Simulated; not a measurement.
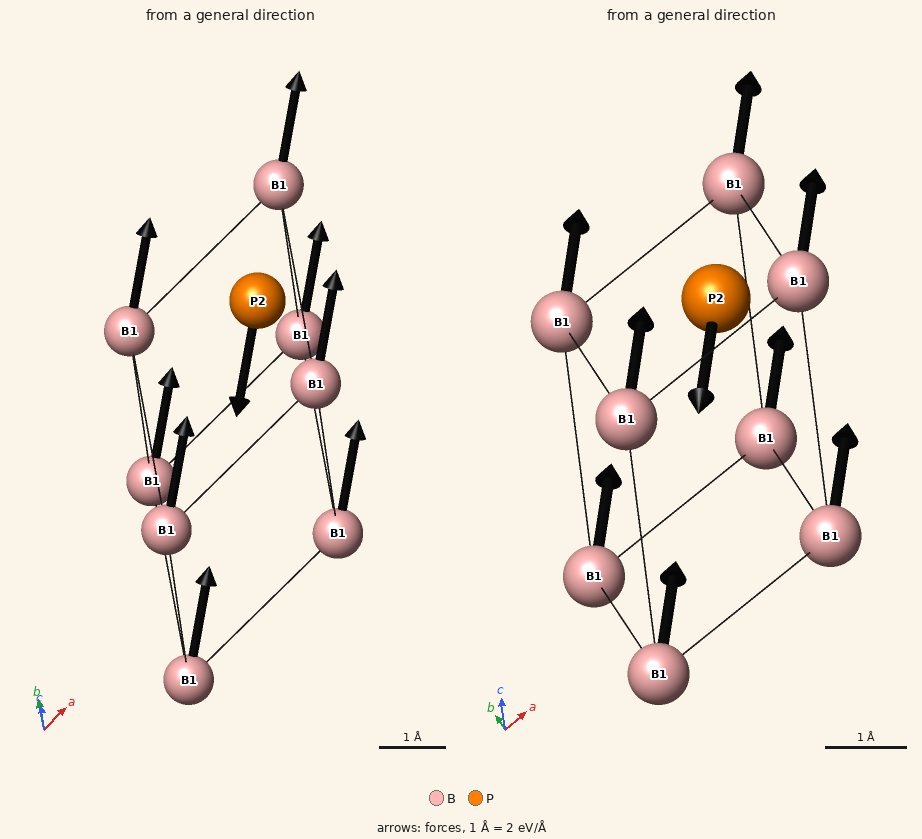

Shown here is a spheres-only view of the crystal, taken from two general directions. The wireframe shows the simulation cell. The arrows are the computed forces on the atoms.

System: BP. Run with an electronic-structure code, DFT PBEsol, scalar-relativistic, plane waves, PAW and these settings: wavefunction cutoff 420 eV, a 10×10×10 grid in reciprocal space, Gaussian smearing of 0.05 eV, no spin polarisation.

Has this structure been optimised to equilibrium?

Answer. No. The atoms still feel forces of up to about 2.9 eV/Å, far above a usual threshold of 0.01 to 0.03 eV/Å.

Find the atom with the largest force.

Answer. B1 and P2, about 2.9 eV/Å.

The structure comes from a structure as deposited in the Crystallography Open Database. The cell was then strained or its atoms displaced on purpose. It was the input of a calculation with the program.

Run time: the PBEsol single point behind this (2 atoms in its input) took 4.4 s on one thread (processor not recorded). Launch command: `dft run input.yaml --threads 1 --pin off --max-ram 1228MiB --backend cpu --events-out ev --progress --plain --runs-dir out`. The program was a development build.
